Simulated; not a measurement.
# Calculations on TiRh$_{3}$

## 1. Relaxation

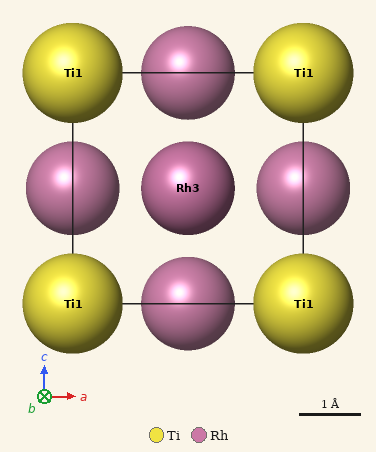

This is the input geometry for a relaxation of crystalline TiRh3 (set up in Pm-3m). A spheres-only model of the cell of the calculation, seen along the b axis.

The calculation used an electronic-structure code, DFT PBEsol, scalar-relativistic, plane waves, PAW.

The input:
```yaml
crystal:
  lattice:
    - [3.822, 0.0, 0.0]
    - [0.0, 3.822, 0.0]
    - [0.0, 0.0, 3.822]
  atoms:
    - { symbol: Ti, position: [0.0, 0.0, 0.0] }
    - { symbol: Rh, position: [0.0, 0.5, 0.5] }
    - { symbol: Rh, position: [0.5, 0.0, 0.5] }
    - { symbol: Rh, position: [0.5, 0.5, 0.0] }
basis:
  ecutwfc: 420
kpoints:
  mp_grid: { grid: [12, 12, 12] }
hamiltonian:
  xc: pbesol
scf:
  occupations: { method: gaussian, width: 0.1 }
output:
  forces: true
  stress: true
  eigenvalues: true
relax:
  adjacent_minimum: "off"
  f_tol: 0.005
  max_steps: 80
  cell: { stress_tol: 0.05 }
```

Command:
```bash
dft run input.yaml --threads 1 --pin off --max-ram 3072MiB --backend cpu --events-out ev --progress --plain --runs-dir out
```

> Predict the outcome.

No atom moves by more than 0.005 Å relative to the cell. The drawn cell changes as follows: a = b = c 3.822 → 3.800 Å (−0.6 %); the volume changes by −1.7 %. Near-neighbour distances that change, for instance: Ti1–Rh2 2.703 → 2.687 Å, Rh2–Rh3 2.703 → 2.687 Å. The space group stays Pm-3m (No. 221). Over 3 accepted moves (4 points after the start) the energy falls by 13.5 meV per cell of the calculation. All forces vanish by symmetry, so only the cell relaxes. The pressure goes from −4.37 to 0.00 GPa. At 1 point the geometry stayed and the basis and grid were re-selected for the new cell (energy shift of 0.5 meV per cell of the calculation at most each time).

## 2. A change

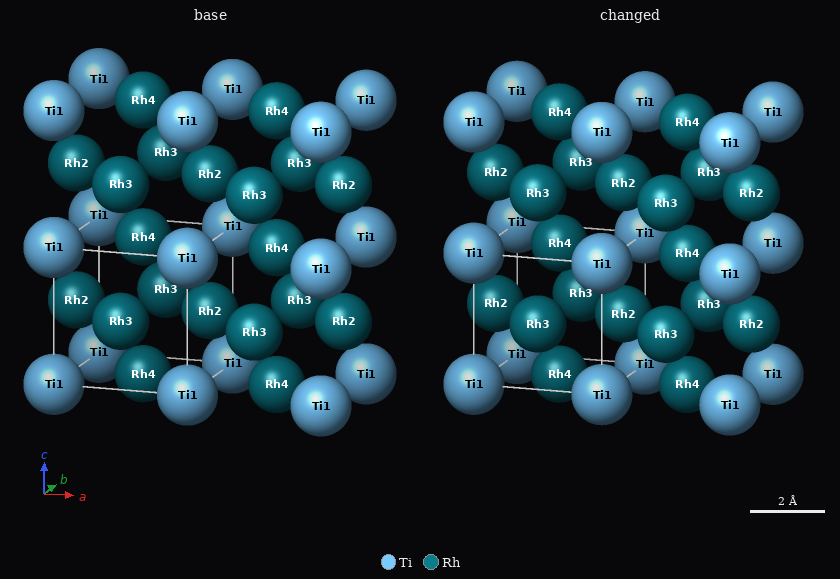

Left: crystalline TiRh₃ (set up in Pm-3m). Right: the same structure after one change, at the same scale. Style: spheres-only. Shown: the cell of the calculation, repeated 2 × 1 × 2 with one cell outlined, slightly off an axis.

Computed with DFT r2SCAN, scalar-relativistic, plane waves, PAW. Set-up: plane-wave cutoff 500 eV; k-point mesh 12 × 12 × 12; occupations gaussian; smearing width 0.1 eV; no spin polarisation.

What was changed?

All lengths are scaled by −4.2 % (volume −12.0 %), the atoms keeping their fractional coordinates. No relaxation follows.

What does the change do?

The energy rises by 201 meV per atom. Pressure: 0.0 GPa before, 43.5 GPa after. All forces vanish by symmetry. Near-neighbour distances before and after: Rh–Rh 2.702 → 2.589 Å, Rh–Ti 2.702 → 2.589 Å. The space group stays Pm-3m (No. 221).

## 3. A change

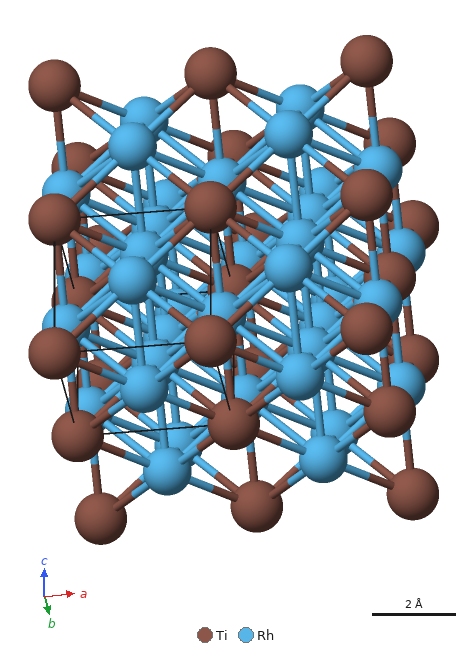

Reference structure: solid TiRh₃ (set up in Pm-3m). Style: ball-and-stick. Shown: the cell of the calculation, repeated 2 × 2 × 2 with one cell outlined, from a free direction.

All numbers below come from an electronic-structure code, DFT r2SCAN, scalar-relativistic, plane waves, PAW. Settings: plane-wave cutoff 500 eV; k-point mesh 12 × 12 × 12; occupations gaussian; smearing width 0.1 eV; no spin polarisation.

Now this is done to it. All lengths are scaled by +1.0 % (volume +3.0 %), the atoms keeping their fractional coordinates. No relaxation follows.

**Predict the response.**

Energy change: +9.4 meV per atom. Pressure: 0.0 GPa before, −6.9 GPa after. All forces vanish by symmetry. Near-neighbour distances before and after: Rh–Ti 2.702 → 2.728 Å, Rh–Rh 2.702 → 2.728 Å. The space group stays Pm-3m (No. 221).

Wall time of the runs with 4 atoms in the input: r2SCAN single point (3 runs), 22 to 89 s each on one thread of Arm Neoverse V1; PBEsol cell relaxation, 35 s on one thread of Arm Neoverse V2; r2SCAN cell relaxation, 87 s on one thread of Arm Neoverse V1. Each time covers all that its run computed. The hosts were shared, so the times are rough. The program was a development build.
